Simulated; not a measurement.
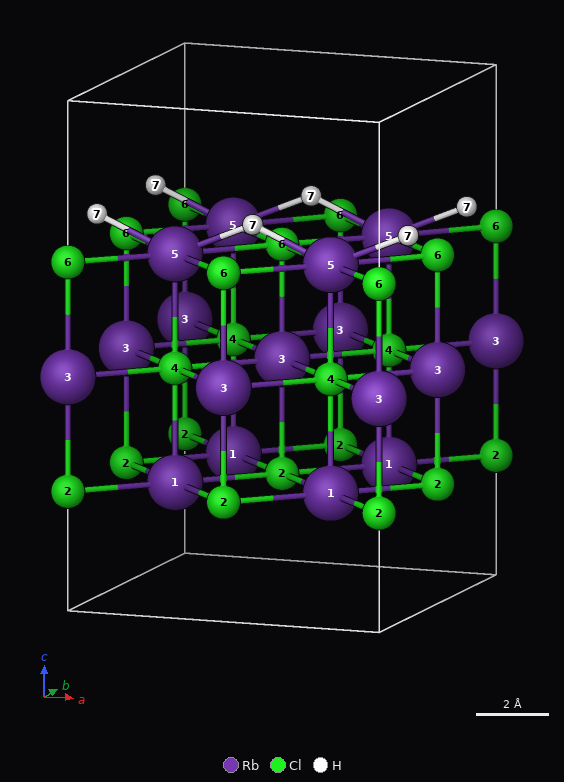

Fig. 1: The structure as given in the input (ball-and-stick view of the 2 × 2 repeat of the cell, with the vacuum cut short, seen slightly off an axis; atoms are numbered from 1 in the order of the input). An atom can appear more than once, as a periodic image.

**Run report: Rb₃HCl₃, geometry relaxation (part 1 of 3)**

System: Rb₃HCl₃ (slab, 7 atoms in the cell).
Method: DFT PBEsol, scalar-relativistic, plane waves, PAW, spin-polarised.

The structure derives from an entry of the Crystallography Open Database. The input holds or restrains some coordinates. It belongs to a series of runs on one base structure; here: H put at a hollow Cl-Cl site. Figures and captions count atoms from 1; the log counts them from 0 in places.

What the program printed
```
Engine: dft, x86_64-unknown-linux-gnu
Pseudopotentials: kind: paw
Pseudopotential: Rb, paw, valence charge 9, recommended cutoff 420 eV (normal), Rb.paw
Pseudopotential: Cl, paw, valence charge 7, recommended cutoff 420 eV (normal), Cl.paw
Pseudopotential: H, paw, valence charge 1, recommended cutoff 420 eV (normal), H.paw
Functional definition: PBEsol
  exchange = pbesol_x
  correlation = pbesol_c
Crystal: 7 atoms, lattice volume = 547.702 Å³
Basis set: ecut = 420 eV, 10693 PW (Γ), exchange–correlation on 64×64×360 points (8 copies of the dense FFT grid, shifted against one another)
Bands: 32, of which v1, the nominal top of the filled ones, is band 25 counted from 1 (24 counted from 0)
Symmetry: 4 space group operations
k-points: 16 of 36
Non-local potential: Rb, projectors of the file, l = 0: 3, l = 1: 2, l = 2: 2
Non-local potential: Cl, projectors of the file, l = 0: 2, l = 1: 2, l = 2: 2
Non-local potential: H, projectors of the file, l = 0: 2, l = 1: 1
PAW form: soft (Blöchl's): semilocal exchange-correlation on the pseudo side does not see the compensation charge
PAW frozen core: Rb, regenerated for the run's functional, and the local potential with it (the file was generated under x = pbe(κ = 0.804, μ = 0.2195149727645171), c = pbe(β = 0.06672455060314922))
PAW frozen core: Cl, regenerated for the run's functional, and the local potential with it (the file was generated under x = pbe(κ = 0.804, μ = 0.2195149727645171), c = pbe(β = 0.06672455060314922))
PAW one-centre angular grid: Rb, 110 points (default); XC on 64 Gauss nodes
PAW one-centre angular grid: Cl, 110 points (default); XC on 64 Gauss nodes
PAW one-centre angular grid: H, 110 points (default); XC on 64 Gauss nodes
Initial density: superposition of atomic densities (neutral atoms: chi_scale 0, normalization atom)
Starting moments: Σ|m| = 1 μB on 1 of 7 sites
Initial wavefunctions: pseudopotential atomic-orbital guess
Functional: x = pbesol(κ = 0.804, μ = 0.12345679012345678), c = pbesol(β = 0.046)
SCF iter   1: F=—  HF=-12859.255157 eV  |F-HF|=—  |Δ(HF+E_count)|=         —  Δρ=8.35e-3 (↑8.35e-3 ↓7.41e-3)  dr2=3.89e0  dr2_m=8.88e-3  M=1.000 μB ∫|m|=1.005 μB  β_m=1.00  ethr=3.10e-3  p=0.000 e·Å  D=2.48e-7 V/Å  ΔV_dip=-0.00 eV  dr2_dipole=5.90e-4  V_vac-E_F(+/−)=6.72/6.72 eV  ⟨swp⟩=15.9  Hψ=6737  notcnv=0
efield: sawtooth ramp at fractional position 0.9587 (placed from the atoms, in the widest stretch of the axis that holds none; the zero of the levels goes with the place), width 0.0400; the density the first Hamiltonian is built on has a dipole p = 0.000 e·Å; the dipole correction subtracts the counter field D = 2.48e-7 V/Å, which shifts the + side's vacuum level by -0.00 eV against the − side's; the planar-averaged density in the ramp window peaks in size at 5.6e-7 e/Å³
preconditioner: auto → Resta (q_TF=auto, 1.825 Å⁻¹)  ε∞=1.7  [insulator: Δε(μ)=1.656 eV  Ē_g=12.532 eV  σ=0.050 eV  W_gap=1.00  n_scr=50 (ndim 8)  ℏωp=10.4 eV  f_vac=0.550  D(μ)=0.00/eV (n_scr^D=0)  ε∞_Penn≈1.7  vacuum switching on, ρ_ref=1.1e-2 e/Å³]
spin=Collinear: Resta preconditioning applied to the charge; magnetization (m = ρ↑ − ρ↓) channel mixes plain (no charge-response kernel on spin).
SCF iter   2: F=—  HF=-12858.213243 eV  |F-HF|=—  |Δ(HF+E_count)|=    1.04e0  Δρ=4.20e-3 (↑4.20e-3 ↓3.76e-3)  dr2=1.08e0  dr2_m=2.30e-3  M=1.000 μB ∫|m|=1.010 μB  β_m=1.00  ethr=3.10e-3  p=-0.016 e·Å  D=-5.34e-3 V/Å  ΔV_dip=0.14 eV  dr2_dipole=5.97e-4  V_vac-E_F(+/−)=5.93/5.79 eV  ⟨swp⟩=2.9  Hψ=1874  notcnv=0  defer=54  κ⁻¹=1.0e0(r=1)
SCF iter   3: F=—  HF=-12857.952694 eV  |F-HF|=—  |Δ(HF+E_count)|=   2.61e-1  Δρ=2.54e-3 (↑2.39e-3 ↓2.54e-3)  dr2=1.46e-1  dr2_m=6.92e-4  M=1.000 μB ∫|m|=1.015 μB  β_m=0.30  ethr=2.21e-3  p=-0.044 e·Å  D=-1.44e-2 V/Å  ΔV_dip=0.37 eV  dr2_dipole=2.20e-4  V_vac-E_F(+/−)=5.02/4.65 eV  ⟨swp⟩=3.9  Hψ=2171  notcnv=0  defer=67  κ⁻¹=8.6e-3(r=2)
SCF iter   4: F=—  HF=-12857.968757 eV  |F-HF|=—  |Δ(HF+E_count)|=   1.61e-2  Δρ=7.99e-4 (↑7.99e-4 ↓5.28e-4)  dr2=1.96e-2  dr2_m=3.23e-4  M=1.000 μB ∫|m|=1.013 μB  β_m=0.30  ethr=2.99e-4  p=-0.068 e·Å  D=-2.26e-2 V/Å  ΔV_dip=0.58 eV  dr2_dipole=5.32e-5  V_vac-E_F(+/−)=4.60/4.02 eV  ⟨swp⟩=4.4  Hψ=2071  notcnv=0  defer=78  κ⁻¹=6.5e-4(r=3)
SCF iter   5: F=—  HF=-12857.968286 eV  |F-HF|=—  |Δ(HF+E_count)|=   4.71e-4  Δρ=4.57e-4 (↑4.57e-4 ↓3.62e-4)  dr2=1.73e-3  dr2_m=3.60e-4  M=1.000 μB ∫|m|=1.013 μB  β_m=0.30  ethr=4.00e-5  p=-0.067 e·Å  D=-2.23e-2 V/Å  ΔV_dip=0.57 eV  dr2_dipole=7.07e-6  V_vac-E_F(+/−)=4.46/3.89 eV  ⟨swp⟩=3.5  Hψ=1971  notcnv=0  defer=77  κ⁻¹=6.4e-4(r=4)
SCF iter   6: F=—  HF=-12857.969943 eV  |F-HF|=—  |Δ(HF+E_count)|=   1.66e-3  Δρ=2.61e-4 (↑2.27e-4 ↓2.61e-4)  dr2=4.49e-4  dr2_m=2.07e-4  M=1.000 μB ∫|m|=1.014 μB  β_m=0.30  ethr=3.54e-6  p=-0.065 e·Å  D=-2.14e-2 V/Å  ΔV_dip=0.55 eV  dr2_dipole=2.37e-6  V_vac-E_F(+/−)=4.45/3.91 eV  ⟨swp⟩=2.3  Hψ=1489  notcnv=0  defer=73  κ⁻¹=2.4e-5(r=5)
SCF iter   7: F=—  HF=-12857.970397 eV  |F-HF|=—  |Δ(HF+E_count)|=   4.54e-4  Δρ=1.63e-4 (↑1.63e-4 ↓1.36e-4)  dr2=3.42e-5  dr2_m=1.01e-4  M=1.000 μB ∫|m|=1.014 μB  β_m=0.30  ethr=9.15e-7  p=-0.066 e·Å  D=-2.19e-2 V/Å  ΔV_dip=0.56 eV  dr2_dipole=2.20e-8  V_vac-E_F(+/−)=4.47/3.91 eV  ⟨swp⟩=2.1  Hψ=1701  notcnv=0  defer=73  κ⁻¹=4.8e-6(r=6)
SCF iter   8: F=—  HF=-12857.970543 eV  |F-HF|=—  |Δ(HF+E_count)|=   1.46e-4  Δρ=1.10e-4 (↑1.07e-4 ↓1.10e-4)  dr2=7.42e-6  dr2_m=5.80e-5  M=1.000 μB ∫|m|=1.014 μB  β_m=0.30  ethr=4.59e-8  p=-0.066 e·Å  D=-2.19e-2 V/Å  ΔV_dip=0.56 eV  dr2_dipole=5.61e-8  V_vac-E_F(+/−)=4.48/3.92 eV  ⟨swp⟩=22.6  Hψ=11485  notcnv=0  κ⁻¹=8.9e-7(r=7)
SCF iter   9: F=—  HF=-12857.970616 eV  |F-HF|=—  |Δ(HF+E_count)|=   7.23e-5  Δρ=8.28e-5 (↑8.27e-5 ↓8.28e-5)  dr2=7.66e-7  dr2_m=3.43e-5  M=1.000 μB ∫|m|=1.014 μB  β_m=1.20  ethr=1.51e-8  p=-0.067 e·Å  D=-2.20e-2 V/Å  ΔV_dip=0.56 eV  dr2_dipole=1.71e-9  V_vac-E_F(+/−)=4.49/3.92 eV  ⟨swp⟩=15.7  Hψ=9282  notcnv=0
Mixer restart at iter 9: flushing history
spin-set hold released at iteration 9 (site moments contracting): the magnetisation degrees of freedom join the quasi-Newton model from the next iteration; the mixer history was flushed
iter 10 did not close the SCF: its close was put off for a magnetic moment that had not settled (scf_convergence_deferred on its scf_iter line)
SCF iter  10: F=-12857.970705 eV  HF=-12857.970704 eV  |F-HF|=1.52e-6  |Δ(HF+E_count)|=   8.80e-5  Δρ=1.84e-5 (↑9.16e-6 ↓1.84e-5)  dr2=7.21e-6  dr2_m=4.67e-7  M=1.000 μB ∫|m|=1.015 μB  β_m=0.33  ethr=1.56e-9  p=-0.067 e·Å  D=-2.20e-2 V/Å  ΔV_dip=0.56 eV  dr2_dipole=2.48e-7  V_vac-E_F(+/−)=4.49/3.93 eV  ⟨swp⟩=17.1  Hψ=9885  notcnv=0
density mixer auto → msr1: gapped (density of states about μ 0.05 of a free-electron gas's, 50 screened modes)
iter 11 did not close the SCF: its close was put off for a magnetic moment that had not settled (scf_convergence_deferred on its scf_iter line)
SCF iter  11: F=-12857.970708 eV  HF=-12857.970705 eV  |F-HF|=2.21e-6  |Δ(HF+E_count)|=   1.75e-6  Δρ=1.13e-5 (↑8.05e-6 ↓1.13e-5)  dr2=1.87e-6  dr2_m=2.86e-7  M=1.000 μB ∫|m|=1.015 μB  β_m=0.58  ethr=1.56e-9  p=-0.067 e·Å  D=-2.21e-2 V/Å  ΔV_dip=0.57 eV  dr2_dipole=5.53e-8  V_vac-E_F(+/−)=4.49/3.93 eV  ⟨swp⟩=9.9  Hψ=7908  notcnv=0
SCF iter  12: F=-12857.970708 eV  HF=-12857.970708 eV  |F-HF|=1.61e-7  |Δ(HF+E_count)|=   2.59e-6  Δρ=6.75e-6 (↑3.66e-6 ↓6.75e-6)  dr2=1.01e-6  dr2_m=6.38e-8  M=1.000 μB ∫|m|=1.015 μB  ethr=1.56e-9  p=-0.067 e·Å  D=-2.22e-2 V/Å  ΔV_dip=0.57 eV  dr2_dipole=3.24e-8  V_vac-E_F(+/−)=4.49/3.93 eV  ⟨swp⟩=9.6  Hψ=7733  notcnv=0
SCF 1 converged in 12 iterations: F = -12857.970708 eV  dr2 = 1.01e-6
  greatest PAW one-centre occupation: 0.974 electrons in one spin orbital (limit 2), on the Rb atom at site 4 (counted from 0), in its partial waves of l = 0
relax step   1: F+E_penalty+E_count = -12857.97070788 eV  Δ(F+E_penalty+E_count) = +0.000e0 eV  max|allowed force component| = 2.953e-1 eV/Å  Δτ_max = 0.0000 Å  (12 SCF iters, dr2 threshold 2.25e-5 eV, accepted)
Initial density: handed on by an earlier stage of this run
Starting moments: Σ|m| = 1 μB on 1 of 7 sites; this step starts from the density that it was given
Initial wavefunctions: those handed on with the density
iter 1 solved again at ethr=1.68e-5 eV; its pass at ethr=3.10e-3 eV (dr2=8.25e-3 eV) is discarded
SCF iter   1: F=—  HF=-12858.016511 eV  |F-HF|=—  |Δ(HF+E_count)|=         —  Δρ=7.80e-4 (↑4.82e-4 ↓7.80e-4)  dr2=7.95e-3  dr2_m=4.47e-4  M=1.000 μB ∫|m|=1.016 μB  β_m=1.20  ethr=1.68e-5  p=-0.067 e·Å  D=-2.22e-2 V/Å  ΔV_dip=0.57 eV  dr2_dipole=2.60e-7  V_vac-E_F(+/−)=4.55/3.98 eV  ⟨swp⟩=1.9  Hψ=3514  notcnv=0  defer=72
efield: sawtooth ramp at fractional position 0.9587 (handed on by an earlier solve), width 0.0400; the density the first Hamiltonian is built on has a dipole p = -0.067 e·Å; the dipole correction subtracts the counter field D = -2.22e-2 V/Å, which shifts the + side's vacuum level by +0.57 eV against the − side's; the planar-averaged density in the ramp window peaks in size at 4.7e-7 e/Å³
preconditioner: auto → Resta (q_TF=auto, 1.825 Å⁻¹)  ε∞=1.7  [insulator: Δε(μ)=1.460 eV  Ē_g=12.034 eV  σ=0.050 eV  W_gap=1.00  n_scr=50 (ndim 8)  ℏωp=10.4 eV  f_vac=0.592  D(μ)=0.00/eV (n_scr^D=0)  ε∞_Penn≈1.7  vacuum switching on, ρ_ref=1.1e-2 e/Å³]
spin=Collinear: Resta preconditioning applied to the charge; magnetization (m = ρ↑ − ρ↓) channel mixes plain (no charge-response kernel on spin).
SCF iter   2: F=—  HF=-12858.020189 eV  |F-HF|=—  |Δ(HF+E_count)|=   3.68e-3  Δρ=3.95e-4 (↑3.86e-4 ↓3.95e-4)  dr2=3.38e-3  dr2_m=4.38e-6  M=1.000 μB ∫|m|=1.015 μB  β_m=1.20  ethr=1.62e-5  p=-0.068 e·Å  D=-2.24e-2 V/Å  ΔV_dip=0.57 eV  dr2_dipole=2.48e-6  V_vac-E_F(+/−)=4.57/4.00 eV  ⟨swp⟩=2.0  Hψ=1306  notcnv=0  defer=72  κ⁻¹=1.0e0(r=1)
density mixer auto → broyden: gapped, where msr1 would fit the directions that read negative (density of states about μ 0.03 of a free-electron gas's, 50 screened modes)
SCF iter   3: F=—  HF=-12858.021903 eV  |F-HF|=—  |Δ(HF+E_count)|=   1.71e-3  Δρ=1.74e-4 (↑1.42e-4 ↓1.74e-4)  dr2=4.82e-4  dr2_m=5.66e-6  M=1.000 μB ∫|m|=1.015 μB  β_m=1.20  ethr=6.90e-6  p=-0.070 e·Å  D=-2.32e-2 V/Å  ΔV_dip=0.59 eV  dr2_dipole=9.59e-6  V_vac-E_F(+/−)=4.63/4.04 eV  ⟨swp⟩=2.0  Hψ=1394  notcnv=0  defer=72  κ⁻¹=1.0e-1(r=2)
SCF iter   4: F=—  HF=-12858.022364 eV  |F-HF|=—  |Δ(HF+E_count)|=   4.61e-4  Δρ=7.79e-5 (↑7.63e-5 ↓7.79e-5)  dr2=1.09e-4  dr2_m=5.98e-7  M=1.000 μB ∫|m|=1.015 μB  β_m=1.20  ethr=9.83e-7  p=-0.072 e·Å  D=-2.39e-2 V/Å  ΔV_dip=0.61 eV  dr2_dipole=2.02e-6  V_vac-E_F(+/−)=4.65/4.04 eV  ⟨swp⟩=2.0  Hψ=1354  notcnv=0  defer=72  κ⁻¹=3.4e-2(r=3)
SCF iter   5: F=—  HF=-12858.022477 eV  |F-HF|=—  |Δ(HF+E_count)|=   1.13e-4  Δρ=2.26e-5 (↑2.07e-5 ↓2.26e-5)  dr2=5.89e-6  dr2_m=2.51e-7  M=1.000 μB ∫|m|=1.015 μB  β_m=1.20  ethr=2.23e-7  p=-0.074 e·Å  D=-2.45e-2 V/Å  ΔV_dip=0.63 eV  dr2_dipole=1.49e-8  V_vac-E_F(+/−)=4.66/4.04 eV  ⟨swp⟩=2.0  Hψ=1591  notcnv=0  defer=72  κ⁻¹=2.5e-3(r=4)
iter 6 did not close the SCF: its close was put off until two iterations running show no level that it waits for move by more than its bar (scf_convergence_deferred on its scf_iter line)
SCF iter   6: F=-12858.022486 eV  HF=-12858.022484 eV  |F-HF|=2.02e-6  |Δ(HF+E_count)|=   7.20e-6  Δρ=1.30e-5 (↑1.25e-5 ↓1.30e-5)  dr2=2.02e-6  dr2_m=1.14e-8  M=1.000 μB ∫|m|=1.015 μB  β_m=1.20  ethr=1.11e-8  p=-0.074 e·Å  D=-2.45e-2 V/Å  ΔV_dip=0.63 eV  dr2_dipole=5.03e-9  V_vac-E_F(+/−)=4.66/4.04 eV  ⟨swp⟩=18.2  Hψ=9416  notcnv=0  κ⁻¹=3.3e-4(r=5)
iter 7 did not close the SCF: its close was put off until two iterations running show no level that it waits for move by more than its bar (scf_convergence_deferred on its scf_iter line)
SCF iter   7: F=-12858.022486 eV  HF=-12858.022486 eV  |F-HF|=2.31e-7  |Δ(HF+E_count)|=   2.18e-6  Δρ=3.86e-6 (↑3.07e-6 ↓3.86e-6)  dr2=1.55e-7  dr2_m=7.16e-9  M=1.000 μB ∫|m|=1.015 μB  β_m=1.20  ethr=4.13e-9  p=-0.074 e·Å  D=-2.44e-2 V/Å  ΔV_dip=0.62 eV  dr2_dipole=6.60e-13  V_vac-E_F(+/−)=4.66/4.04 eV  ⟨swp⟩=10.8  Hψ=8208  notcnv=0  κ⁻¹=2.8e-5(r=6)
SCF iter   8: F=-12858.022486 eV  HF=-12858.022486 eV  |F-HF|=7.99e-8  |Δ(HF+E_count)|=   1.92e-7  Δρ=1.44e-6 (↑1.40e-6 ↓1.44e-6)  dr2=2.74e-8  dr2_m=3.54e-10  M=1.000 μB ∫|m|=1.015 μB  ethr=3.17e-10  p=-0.074 e·Å  D=-2.44e-2 V/Å  ΔV_dip=0.62 eV  dr2_dipole=2.00e-10  V_vac-E_F(+/−)=4.66/4.04 eV  ⟨swp⟩=9.8  Hψ=7473  notcnv=0
SCF 2 converged in 8 iterations: F = -12858.022486 eV  dr2 = 2.74e-8
[... from here on the iterations of each SCF are left out, up to the last one ...]
```

Cost: the PBEsol relaxation behind this (7 atoms in its input) took 9.6 min on one thread (processor not recorded). The command was `dft run input.yaml --threads 1 --pin off --max-ram 3072MiB --backend cpu --events-out ev --progress --plain --runs-dir out`. The program was a development build.
